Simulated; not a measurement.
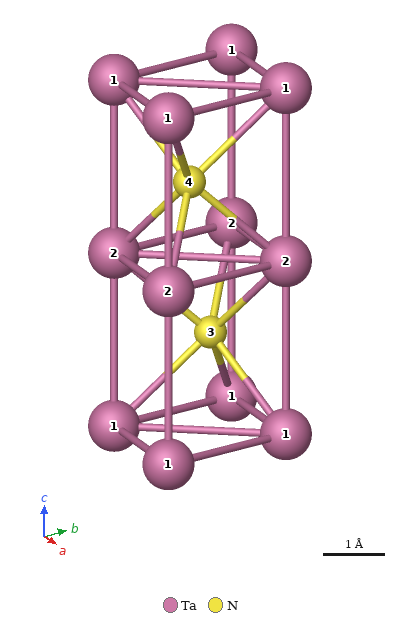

**Figure 1.** The structure as given in the input (ball-and-stick view of the cell of the calculation, seen slightly off an axis; atoms are numbered from 1 in the order of the input). An atom can appear more than once, as a periodic image. Near neighbours in the periodic cell (some may lie outside the picture): Ta has 6 N at 2.24 Å and 8 Ta at 2.92 to 2.95 Å; N has 6 Ta at 2.24 Å.

# Geometry relaxation of TaN

- system: TaN (P6₃/mmc, 4 atoms in the cell)
- method: DFT PBE, scalar-relativistic, plane waves, PAW, no spin polarisation

The structure comes from a database or a generator, so it may or may not be a known phase. Figures and captions count atoms from 1; the log counts them from 0 in places.

## What the program printed
```
Engine: dft, aarch64-unknown-linux-gnu
Pseudopotentials: kind: paw
Pseudopotential: Ta, paw, valence charge 13, recommended cutoff 420 eV (normal), Ta.paw
Pseudopotential: N, paw, valence charge 5, recommended cutoff 420 eV (normal), N.paw
Functional definition: PBE
  parameter kappa = 0.804
  parameter beta = 0.06672455060314922
  exchange = pbe_x(kappa = kappa, mu = beta*pi^2/3)
  correlation = pbe_c(beta = beta)
Crystal: 4 atoms, lattice volume = 43.571 Å³
Basis set: ecut = 420 eV, 847 PW (Γ), exchange–correlation on 40×40×80 points (8 copies of the dense FFT grid, shifted against one another)
Bands: 22, of which v1, the nominal top of the filled ones, is band 18 counted from 1 (17 counted from 0)
Symmetry: 24 space group operations
Space group: P63/mmc (ITA 194), of the structure as read, at distance tolerance 3.5e-5 Å
k-points: 185 of 2592
Non-local potential: Ta, projectors of the file, l = 0: 3, l = 1: 2, l = 2: 2, l = 3: 1
Non-local potential: N, projectors of the file, l = 0: 2, l = 1: 2, l = 2: 1
PAW form: soft (Blöchl's): semilocal exchange-correlation on the pseudo side does not see the compensation charge
PAW one-centre angular grid: Ta, 590 points (default); XC on 64 Gauss nodes
PAW one-centre angular grid: N, 110 points (default); XC on 64 Gauss nodes
Initial density: superposition of atomic densities (neutral atoms: chi_scale 0, normalization atom), corrected by the library's trained network
Initial wavefunctions: pseudopotential atomic-orbital guess
Functional: x = pbe(κ = 0.804, μ = 0.2195149727645171), c = pbe(β = 0.06672455060314922)
SCF iter   1: F=—  HF=-20636.200234 eV  |F-HF|=—  |Δ(HF+E_count)|=         —  Δρ=7.14e-3  dr2=1.56e-2  ethr=1.77e-3  ⟨swp⟩=5.1  Hψ=18066  notcnv=0
preconditioner: auto → Kerker (q_TF=auto, 2.643 Å⁻¹)  [metal: Δε(μ)=0.001 eV  Ē_g=9.399 eV  σ=0.100 eV  W_gap=0.00  n_scr=10 (ndim 8)  ℏωp=25.2 eV  f_vac=0.000  D(μ)=1.14/eV (n_scr^D=4)]
SCF iter   2: F=—  HF=-20636.197806 eV  |F-HF|=—  |Δ(HF+E_count)|=   2.43e-3  Δρ=4.22e-3  dr2=6.30e-3  ethr=4.33e-5  ⟨swp⟩=1.0  Hψ=5556  notcnv=0
SCF iter   3: F=—  HF=-20636.196290 eV  |F-HF|=—  |Δ(HF+E_count)|=   1.52e-3  Δρ=8.56e-4  dr2=2.89e-4  ethr=1.75e-5  ⟨swp⟩=2.3  Hψ=6119  notcnv=0
SCF iter   4: F=—  HF=-20636.196230 eV  |F-HF|=—  |Δ(HF+E_count)|=   6.03e-5  Δρ=3.43e-4  dr2=3.69e-5  ethr=8.04e-7  ⟨swp⟩=2.0  Hψ=5790  notcnv=0
SCF iter   5: F=—  HF=-20636.196206 eV  |F-HF|=—  |Δ(HF+E_count)|=   2.41e-5  Δρ=6.00e-5  dr2=1.19e-6  ethr=1.02e-7  ⟨swp⟩=2.1  Hψ=6329  notcnv=0
SCF iter   6: F=-20636.196206 eV  HF=-20636.196206 eV  |F-HF|=6.67e-8  |Δ(HF+E_count)|=   4.92e-7  Δρ=1.63e-5  dr2=8.65e-8  ethr=2.78e-10  ⟨swp⟩=7.1  Hψ=27161  notcnv=0
SCF 1 converged in 6 iterations: F = -20636.196206 eV  dr2 = 8.65e-8
  greatest PAW one-centre occupation: 0.999 electrons in one spin orbital (limit 2), on the Ta atom at site 1 (counted from 0), in its partial waves of l = 0
relax step   1: F+E_penalty+E_count = -20636.19620630 eV  Δ(F+E_penalty+E_count) = +0.000e0 eV  max|allowed force component| = 2.961e-16 eV/Å  Δτ_max = 0.0000 Å  P = +0.193 GPa  Ω = 43.571 Å³  (6 SCF iters, dr2 threshold 1.00e-7 eV, accepted)
Crystal: 4 atoms, lattice volume = 43.570 Å³
Initial density: handed on by an earlier stage of this run
Initial wavefunctions: those handed on with the density
iter 1 solved again at ethr=3.59e-7 eV; its pass at ethr=3.10e-3 eV (dr2=1.29e-4 eV) is discarded
SCF iter   1: F=—  HF=-20636.195933 eV  |F-HF|=—  |Δ(HF+E_count)|=         —  Δρ=6.25e-4  dr2=1.93e-4  ethr=3.59e-7  ⟨swp⟩=2.9  Hψ=25757  notcnv=0
preconditioner: auto → Kerker (q_TF=auto, 2.643 Å⁻¹)  [metal: Δε(μ)=0.003 eV  Ē_g=9.374 eV  σ=0.100 eV  W_gap=0.02  n_scr=10 (ndim 8)  ℏωp=25.2 eV  f_vac=0.000  D(μ)=1.10/eV (n_scr^D=4)]
SCF iter   2: F=—  HF=-20636.195859 eV  |F-HF|=—  |Δ(HF+E_count)|=   7.42e-5  Δρ=3.60e-4  dr2=6.94e-5  ethr=3.59e-7  ⟨swp⟩=1.9  Hψ=4819  notcnv=0
SCF iter   3: F=—  HF=-20636.195832 eV  |F-HF|=—  |Δ(HF+E_count)|=   2.70e-5  Δρ=1.12e-4  dr2=6.66e-6  ethr=1.93e-7  ⟨swp⟩=2.6  Hψ=6580  notcnv=0
SCF iter   4: F=-20636.195830 eV  HF=-20636.195830 eV  |F-HF|=7.07e-8  |Δ(HF+E_count)|=   1.70e-6  Δρ=3.34e-5  dr2=3.19e-7  ethr=1.11e-9  ⟨swp⟩=7.8  Hψ=28910  notcnv=0
SCF 2 converged in 4 iterations: F = -20636.195830 eV  dr2 = 3.19e-7
relax step   2: F+E_penalty+E_count = -20636.19582987 eV  Δ(F+E_penalty+E_count) = +3.764e-4 eV  max|allowed force component| = 5.089e-16 eV/Å  Δτ_max = 0.0000 Å  P = +0.073 GPa  Ω = 43.570 Å³  energy of the carried Pulay correction = +1.500e-5 eV  (4 SCF iters, dr2 threshold 4.00e-7 eV, rejected (line search))
Crystal: 4 atoms, lattice volume = 43.589 Å³
iter 1 solved again at ethr=1.47e-7 eV; its pass at ethr=3.10e-3 eV (dr2=5.29e-5 eV) is discarded
SCF iter   1: F=—  HF=-20636.196305 eV  |F-HF|=—  |Δ(HF+E_count)|=         —  Δρ=4.38e-4  dr2=8.67e-5  ethr=1.47e-7  ⟨swp⟩=3.0  Hψ=25616  notcnv=0
preconditioner: auto → Kerker (q_TF=auto, 2.643 Å⁻¹)  [metal: Δε(μ)=0.005 eV  Ē_g=9.378 eV  σ=0.100 eV  W_gap=0.03  n_scr=10 (ndim 8)  ℏωp=25.2 eV  f_vac=0.000  D(μ)=1.12/eV (n_scr^D=4)]
SCF iter   2: F=—  HF=-20636.196262 eV  |F-HF|=—  |Δ(HF+E_count)|=   4.38e-5  Δρ=2.51e-4  dr2=3.17e-5  ethr=1.47e-7  ⟨swp⟩=1.6  Hψ=4335  notcnv=0
SCF iter   3: F=—  HF=-20636.196248 eV  |F-HF|=—  |Δ(HF+E_count)|=   1.31e-5  Δρ=4.41e-5  dr2=1.04e-6  ethr=8.81e-8  ⟨swp⟩=2.9  Hψ=7177  notcnv=0
SCF iter   4: F=—  HF=-20636.196249 eV  |F-HF|=—  |Δ(HF+E_count)|=   9.23e-7  Δρ=1.91e-5  dr2=1.12e-7  ethr=2.89e-9  ⟨swp⟩=2.0  Hψ=5658  notcnv=0
SCF iter   5: F=—  HF=-20636.196249 eV  |F-HF|=—  |Δ(HF+E_count)|=   1.63e-8  Δρ=3.92e-6  dr2=4.54e-9  ethr=3.12e-10  ⟨swp⟩=2.1  Hψ=5925  notcnv=0
SCF iter   6: F=—  HF=-20636.196249 eV  |F-HF|=—  |Δ(HF+E_count)|=  2.26e-10  Δρ=5.22e-7  dr2=9.20e-11  ethr=1.26e-11  ⟨swp⟩=2.0  Hψ=5738  notcnv=0
SCF iter   7: F=-20636.196249 eV  HF=-20636.196249 eV  |F-HF|=7.28e-12  |Δ(HF+E_count)|=  2.55e-11  Δρ=8.92e-8  dr2=3.37e-12  ethr=1.00e-12  ⟨swp⟩=6.0  Hψ=18781  notcnv=0
SCF 3 converged in 7 iterations: F = -20636.196249 eV  dr2 = 3.37e-12
relax step   3: F+E_penalty+E_count = -20636.19624938 eV  Δ(F+E_penalty+E_count) = -4.308e-5 eV  max|allowed force component| = 4.152e-16 eV/Å  Δτ_max = 0.0000 Å  P = +0.013 GPa  Ω = 43.589 Å³  energy of the carried Pulay correction = -4.858e-5 eV  (7 SCF iters, accepted)
Initial wavefunctions: pseudopotential atomic-orbital guess (no wavefunctions were taken with the density)
iter 1 solved again at ethr=1.64e-8 eV; its pass at ethr=3.10e-3 eV (dr2=5.89e-6 eV) is discarded
SCF iter   1: F=—  HF=-20636.196324 eV  |F-HF|=—  |Δ(HF+E_count)|=         —  Δρ=5.56e-6  dr2=1.75e-9  ethr=1.64e-8  ⟨swp⟩=3.8  Hψ=31045  notcnv=0
preconditioner: auto → Kerker (q_TF=auto, 2.643 Å⁻¹)  [metal: Δε(μ)=0.003 eV  Ē_g=9.377 eV  σ=0.100 eV  W_gap=0.02  n_scr=10 (ndim 8)  ℏωp=25.2 eV  f_vac=0.000  D(μ)=1.12/eV (n_scr^D=4)]
SCF iter   2: F=—  HF=-20636.196302 eV  |F-HF|=—  |Δ(HF+E_count)|=   2.23e-5  Δρ=2.88e-6  dr2=3.61e-10  ethr=4.87e-12  ⟨swp⟩=2.9  Hψ=8385  notcnv=0
SCF iter   3: F=-20636.196302 eV  HF=-20636.196302 eV  |F-HF|=1.24e-10  |Δ(HF+E_count)|=   1.46e-9  Δρ=8.65e-7  dr2=3.59e-11  ethr=1.00e-12  ⟨swp⟩=5.5  Hψ=21518  notcnv=0
SCF 4 converged in 3 iterations: F = -20636.196302 eV  dr2 = 3.59e-11
relax step   4: F+E_penalty+E_count = -20636.19630192 eV  Δ(F+E_penalty+E_count) = -5.254e-5 eV  max|allowed force component| = 4.152e-16 eV/Å  Δτ_max = 0.0000 Å  P = +0.014 GPa  Ω = 43.589 Å³  stress off target by 1.76e-2 GPa  SCF on the basis re-selected at this cell (its energy is not comparable with the rows above)  (3 SCF iters)
```

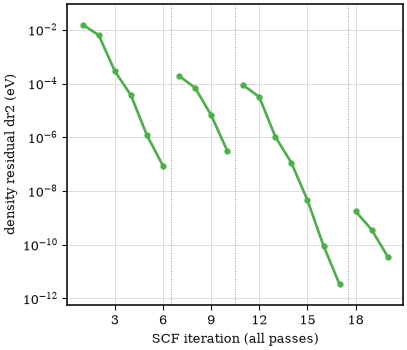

**Figure 2.** Convergence of the self-consistent field: density residual dr2 against the SCF iteration. The dotted lines part the SCF passes of the relaxation: geometry steps, rejected trials and re-solves on a re-selected basis. The passes take 6, 4, 7 and 3 iterations.

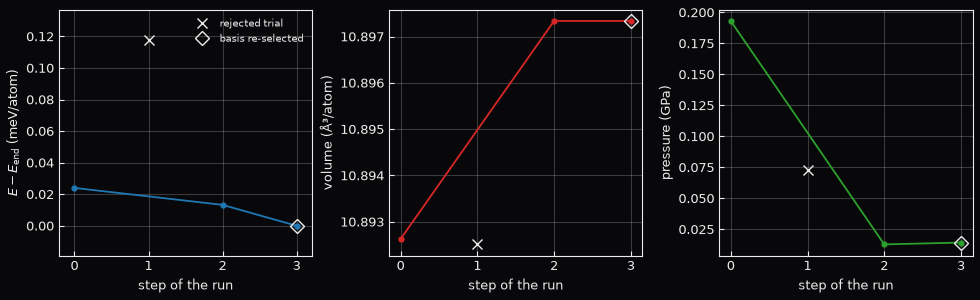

**Figure 3.** Progress of the relaxation, step by step (the first geometry is step 0 here and step 1 in the log). Over 2 geometry steps the energy falls by next to nothing (0.0 meV per atom). All forces vanish by symmetry, so only the cell relaxes. The pressure goes from 0.19 to 0.01 GPa. The line search rejected the trial step at point 1 (counted from 0) and went back. No atom moves by more than 0.005 Å relative to the cell. The space group stays P6_3/mmc (No. 194). A last SCF at the same geometry on a re-selected plane-wave basis shifts the energy by next to nothing (0.0 meV per atom). (Atoms are counted from 1 in the order of the input.)

```
basis re-selected at this cell: Δ(F+E_penalty+E_count) = -5.254e-5 eV, ΔP = +0.001 GPa vs the last step (what re-selecting the basis moved, of the pressure what is left beyond the Pulay correction that the steps carried, after the strain that the cell walked since its last selection, with what the two solves' SCF thresholds leave and, on support functions, any second-order correction that the steps lacked; it is no measure of the basis error at this ecutwfc). This SCF's stress stands 1.76e-2 GPa from its target on what of the cell is left free (relax.cell.stress_tol is 5.00e-2 GPa) and its largest allowed force component is 4.15e-16 eV/Å (relax.f_tol is 1.00e-2 eV/Å): within both
SCF converged after 3 iterations
Free energy (F): -20636.196302 eV
Harris-Foulkes:  -20636.196302 eV  (|F-HF|=1.24e-10)
Internal energy: -20636.190726 eV  (E = F + TS)
E sigma→0 (E₀):  -20636.193514 eV
Entropy (-TS):   -0.005576 eV (-1.394 meV/atom)
Fermi energy:    20.012147 eV
--- Per-component energies (eV) ---
  E_band       = -109.842436
  E_kinetic    = 998.242761
  E_local      = -1215.495625  (includes V_loc(G=0)·N_el)
  E_nonlocal   = 119.974815
  E_hartree    = 408.460415
  E_xc         = -559.536004
  E_vxc        = -564.294763  (∫ρ·V_xc dr)
  E_paw        = -17048.348864  (= ΣΔE_a)
  E_vpaw       = -265.190906  (= ΣTr[D̂ρ^β])
  E_aug_tail   = 0.000424  (compensation charges beyond the density's cutoff)
  E_ewald      = -3339.488647
  E_smearing   = -0.005576  (= −TS)
  E_closure    = -0.000000  (closes the sum)
  Σ components = -20636.196302   (vs F -20636.196302, Δ=0.00e0)
--- Forces (eV/Å), atoms counted from 1 ---
  atom   1  Ta    -0.00000000     0.00000000     0.00000000
  atom   2  Ta     0.00000000     0.00000000    -0.00000000
  atom   3  N      0.00000000     0.00000000     0.00000000
  atom   4  N     -0.00000000     0.00000000    -0.00000000
  max |Σ_I F_I| component: 3.70e-17 eV/Å
--- Stress (GPa, compression-positive) ---
        0.012662       0.000000       0.000000
       -0.000000       0.012662      -0.000000
        0.000000      -0.000000       0.017576
  P = ⅓ Tr σ = 0.0143 GPa (0.143 kbar)
--- Band table (eV; the first three rows and the last of 185) ---
  k-point 0: bands = ["-48.4486", "-48.4119", "-15.5506", "-14.7981", "-14.5399", "-14.5399", "-14.4792", "-14.4792", "2.4725", "4.8281", "10.7683", "15.1984", "15.1984", "15.7160", "16.5131", "18.0228", "18.0228", "19.7890", "19.7890", "20.5812", "20.5812", "22.3283"]
  k-point 1: bands = ["-48.4472", "-48.4133", "-15.5237", "-14.8287", "-14.5376", "-14.5376", "-14.4815", "-14.4815", "2.5467", "4.7086", "10.9351", "15.2607", "15.2609", "15.2609", "16.9348", "17.7528", "17.7528", "20.0566", "20.0566", "20.6249", "20.6249", "22.0320"]
  k-point 2: bands = ["-48.4432", "-48.4173", "-15.4464", "-14.9148", "-14.5311", "-14.5311", "-14.4881", "-14.4881", "2.7615", "4.3917", "11.3939", "14.5015", "15.4466", "15.4466", "17.2174", "17.2174", "17.6284", "20.5465", "20.5465", "20.7444", "20.7444", "21.2817"]
  k-point 184: bands = ["-48.3371", "-48.3371", "-15.2518", "-15.2518", "-15.2369", "-15.2369", "-14.9410", "-14.9410", "4.7954", "4.7954", "12.8875", "12.8875", "14.2497", "14.2497", "14.3200", "14.3200", "19.5874", "19.5874", "22.7067", "22.7067", "23.1406", "23.1406"]
--- Relaxed structure (3 steps of the walk, 2 accepted, 1 SCFs on fresh bases) ---
  F+E_penalty+E_count = -20636.19630192 eV   max|allowed force component| = 4.152e-16 eV/Å   (the final SCF, on the basis selected at the relaxed cell)
  cell:  # Å, volume = 43.5893 Å³
    - [2.9170942814771506, 0.0, 2.1293153339754784e-34]
    - [-1.4585471407385753, 2.526277752993526, 3.1834643932397884e-20]
    - [4.312479779915896e-34, 7.444858626369104e-20, 5.914919092709805]
  atoms:
    - { symbol: Ta, position: [2.3475785503074728e-35, -1.905423490561879e-35, -1.8111358157653425e-71] }
    - { symbol: Ta, position: [2.256949153578792e-35, -2.1064858766735392e-35, 0.5000000000000001] }
    - { symbol: N, position: [0.3333333333333333, 0.6666666666666666, 0.25000000000000006] }
    - { symbol: N, position: [0.6666666666666667, 0.3333333333333333, 0.7500000000000001] }
```

## Trajectory as extended XYZ (Å, eV, eV/Å), 4 frames, from step=1 to step=4
```
4
Lattice="2.9178 0.0000 0.0000 -1.4589 2.5269 0.0000 0.0000 0.0000 5.9094" Properties=species:S:1:pos:R:3:forces:R:3 step=1 energy=-20636.19621 pressure_GPa=0.19
Ta    0.0000    0.0000    0.0000    0.0000   0.0000   0.0000
Ta    0.0000    0.0000    2.9547    0.0000   0.0000   0.0000
N     0.0000    1.6846    1.4774    0.0000   0.0000   0.0000
N     1.4589    0.8423    4.4321    0.0000   0.0000   0.0000
4
Lattice="2.9138 0.0000 0.0000 -1.4569 2.5234 0.0000 0.0000 0.0000 5.9256" Properties=species:S:1:pos:R:3:forces:R:3 step=2 energy=-20636.19583 pressure_GPa=0.07 accepted=F
Ta    0.0000    0.0000    0.0000    0.0000   0.0000   0.0000
Ta    0.0000    0.0000    2.9628    0.0000   0.0000   0.0000
N     0.0000    1.6823    1.4814    0.0000   0.0000   0.0000
N     1.4569    0.8411    4.4442    0.0000   0.0000   0.0000
4
Lattice="2.9171 0.0000 0.0000 -1.4585 2.5263 0.0000 0.0000 0.0000 5.9149" Properties=species:S:1:pos:R:3:forces:R:3 step=3 energy=-20636.19625 pressure_GPa=0.01
Ta    0.0000    0.0000    0.0000    0.0000   0.0000   0.0000
Ta    0.0000    0.0000    2.9575    0.0000   0.0000   0.0000
N     0.0000    1.6842    1.4787    0.0000   0.0000   0.0000
N     1.4585    0.8421    4.4362    0.0000   0.0000   0.0000
4
Lattice="2.9171 0.0000 0.0000 -1.4585 2.5263 0.0000 0.0000 0.0000 5.9149" Properties=species:S:1:pos:R:3:forces:R:3 step=4 energy=-20636.19630 pressure_GPa=0.01
Ta    0.0000    0.0000    0.0000    0.0000   0.0000   0.0000
Ta    0.0000    0.0000    2.9575    0.0000   0.0000   0.0000
N     0.0000    1.6842    1.4787    0.0000   0.0000   0.0000
N     1.4585    0.8421    4.4362    0.0000   0.0000   0.0000
```

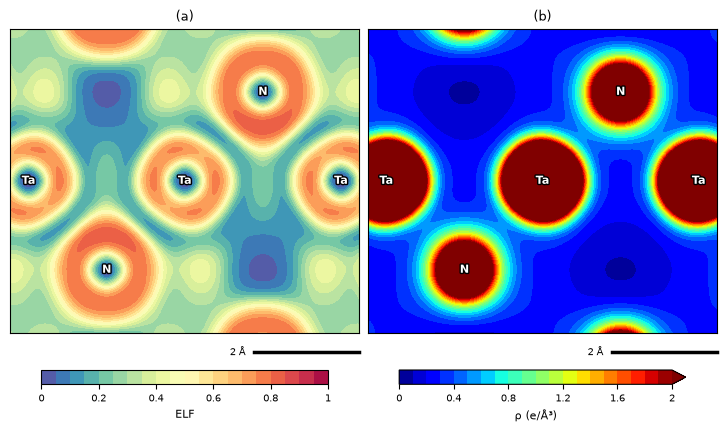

**Figure 4.** (a) electron localisation function; (b) valence electron density on the (110) plane of the conventional cell. Ta–N (2.24 Å): ρ is about 0.51 e/Å³ halfway; the ELF is about 0.15 at the midpoint (a polar contact without a shared pair, in a metal). Ta–Ta (2.96 Å): ρ is about 0.26 e/Å³ halfway; the ELF is about 0.25 at the midpoint; no localised pair between them. Away from the nuclei the density in this plane falls to 0.09 e/Å³ at its lowest. The strong features right at Ta lie inside the PAW spheres (semicore, d or f shells) and say nothing about bonding. The plotted fields are those of the smooth pseudo-waves, so they aren't physical inside the PAW spheres.

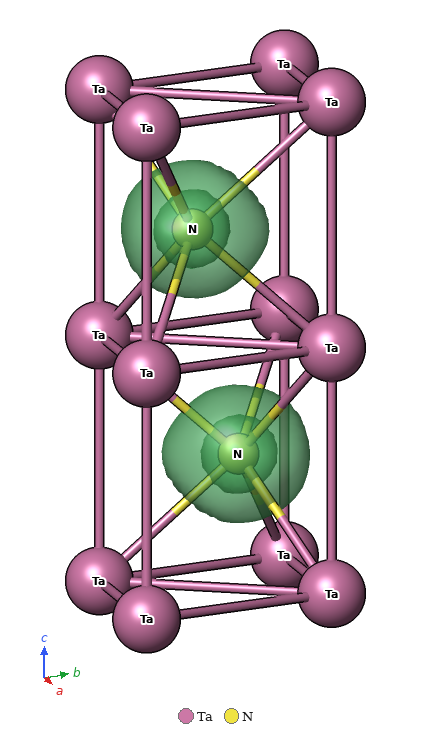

**Figure 5.** Isosurface of the electron localisation function at 0.7 (green), seen slightly off an axis. Core shells and regions of very low density are left out. Sticks mark near contacts. The outline is the cell set on symmetry axes. Along the contacts the grid gives the following. Ta–N (2.24 Å): the ELF is about 0.15 at the midpoint; no shared pair; the contact is polar. Ta–Ta (2.92 Å): the ELF is about 0.30 at the midpoint (no shared electron pair).

This output came from the following input.

## The input
```yaml
crystal:
  lattice:
    - [2.9178189976, 0.0, 0.0]
    - [-1.4589094988, 2.5269053755, 0.0]
    - [0.0, 0.0, 5.9094278934]
  atoms:
    - { symbol: Ta, position: [0.0, 0.0, 0.0] }
    - { symbol: Ta, position: [0.0, 0.0, 0.5] }
    - { symbol: "N", position: [0.3333333333, 0.6666666667, 0.25] }
    - { symbol: "N", position: [0.6666666667, 0.3333333333, 0.75] }
basis:
  ecutwfc: 420
kpoints:
  mp_grid: { grid: [18, 18, 8] }
hamiltonian:
  xc: pbe
scf:
  occupations: { method: gaussian, width: 0.1 }
output:
  forces: true
  stress: true
  eigenvalues: true
  write_density: true
  write_potential: true
  elf: true
  volumetric_format: npy
relax:
  adjacent_minimum: "off"
  f_tol: 0.01
  max_steps: 80
  cell: { stress_tol: 0.05 }
```

Run as:
```bash
dft run input.yaml --threads 1 --pin off --max-ram 2560MiB --backend cpu --events-out ev --progress --plain --runs-dir out
```

## Key numbers

| quantity | value |
| --- | --- |
| outcome | converged |
| space group (tolerance 0.01 Å) | P6₃/mmc (194) |
| electrons treated | 36 |
| free energy | −20636.1963 eV |
| Fermi energy | 20.012 eV |
| gap on the k-point mesh | none (metallic) |
| pressure | 0.01 GPa |
| final volume | 43.59 Å³ |
| largest force (length of the vector) at the end | under 0.001 eV/Å |
| final cell | a = 2.917 Å, b = 2.917 Å, c = 5.915 Å, α = 90.00°, β = 90.00°, γ = 120.00° |
| hardware | 1 thread of Arm Neoverse V1, 24 GiB of memory available, shared host |
| wall time | 46 s |
| peak memory | 0.42 GiB |

## Remarks

Spin–orbit coupling is left out, which matters for Ta.
